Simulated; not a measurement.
A periodic structure is given below.

```
CELL_PARAMETERS angstrom
-4.54863 -4.54611 0.00035
-0.00051 4.54616 4.54896
-0.00027 4.54645 -4.54940
ATOMIC_POSITIONS crystal
Ga 0.00000 0.00000 0.00000
Ga 0.50000 0.00000 0.00000
Ga 0.00000 0.00000 0.50000
Ga 0.50000 0.00000 0.50000
Ga 0.50000 0.50000 0.00000
Ga 0.00000 0.50000 0.00000
Ga 0.50000 0.50000 0.50000
Ga 0.00000 0.50000 0.50000
N 0.25001 0.37499 0.12501
N 0.75001 0.37499 0.12501
N 0.25001 0.37500 0.62501
N 0.75001 0.37499 0.62501
N 0.75001 0.87499 0.12501
N 0.25001 0.87499 0.12501
N 0.75001 0.87499 0.62501
N 0.25001 0.87500 0.62501
```

What crystal do these data define?

Answer. Formula: GaN. Within 0.01 Å the space group is F-43m (No. 216), face-centred cubic: zinc blende (sphalerite type). One cell contains 8 Ga, 8 N, 16 atoms in all. The polyhedra are GaN4 tetrahedra; they share corners. The Ga atoms are each bonded to four N in a tetrahedral arrangement at 1.97 Å. The coordination shell of N holds four Ga in a tetrahedral arrangement at 1.97 Å. The bonds build a three-dimensional framework.

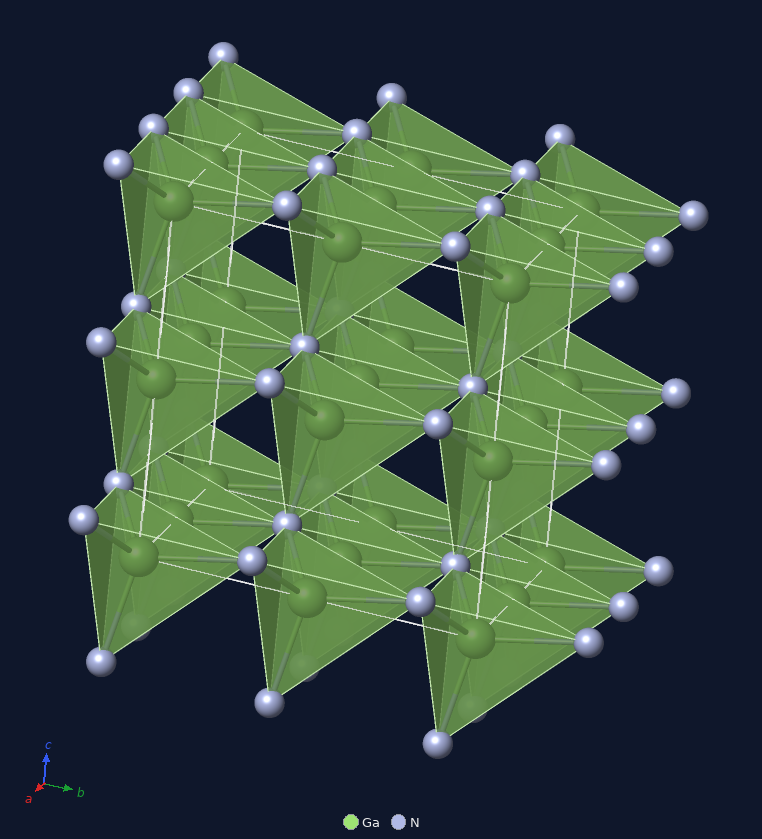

A polyhedral rendering, viewed slightly off an axis. The frame is the unit cell; atoms at its boundary are shown with their periodic copies. A few atoms beyond the faces are included. Colours: gallium green, nitrogen light blue.

Provenance: a structure listed in the Materials Project. What is shown is the relaxed result from the program, DFT PBE, scalar-relativistic, plane waves, PAW.

The PBE cell relaxation behind this (16 atoms in its input) took 3.5 min on 2 threads of Intel Xeon 6975P-C (Granite Rapids), with a peak memory of 0.85 GiB. Launch command: `dft run input.yaml --threads 2 --pin off --max-ram 5120MiB --backend cpu --events-out ev --progress --plain --runs-dir out`. The host was shared, so the time is rough. The program was a development build.
